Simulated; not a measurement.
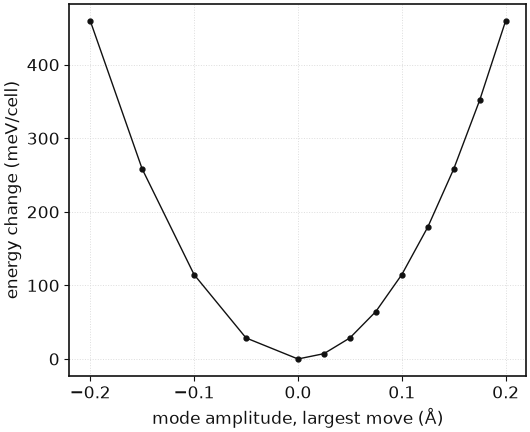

The figure shows the energy change against mode amplitude.

How it was computed, with an electronic-structure code: a normal mode of the cell frozen into a crystal at growing amplitude, by plane-wave density functional theory with PAW datasets, free energies less that of the undisturbed cell, pressure positive in compression; scalar-relativistic. Level: PBEsol, no spin polarisation.

Question: For which of these solids was it computed?
A. Si₂Mo, I4/mmm (No. 139), 13.3 Å³/atom
B. TaN, Fm-3m (No. 225), 10.5 Å³/atom
C. Mo, Im-3m (No. 229), 15.5 Å³/atom

Answer: A, Si₂Mo: energy change from 0.0 meV/cell to 459.8 meV/cell. The others give: Mo, energy change from 0.0 meV/cell to 1283.5 meV/cell; TaN, energy change from 0.0 meV/cell to 207.3 meV/cell.

For Mo, limits of the calculation: reference crystal is not relaxed.

Timing: 27 of the runs behind this (PBEsol single point; inputs of 2 to 3 atoms) took 1.8 to 43 s of wall time each (median 23 s), on 1 to 2 threads of various Arm Neoverse and Intel Xeon processors. The hosts were shared, and the program was a development build.
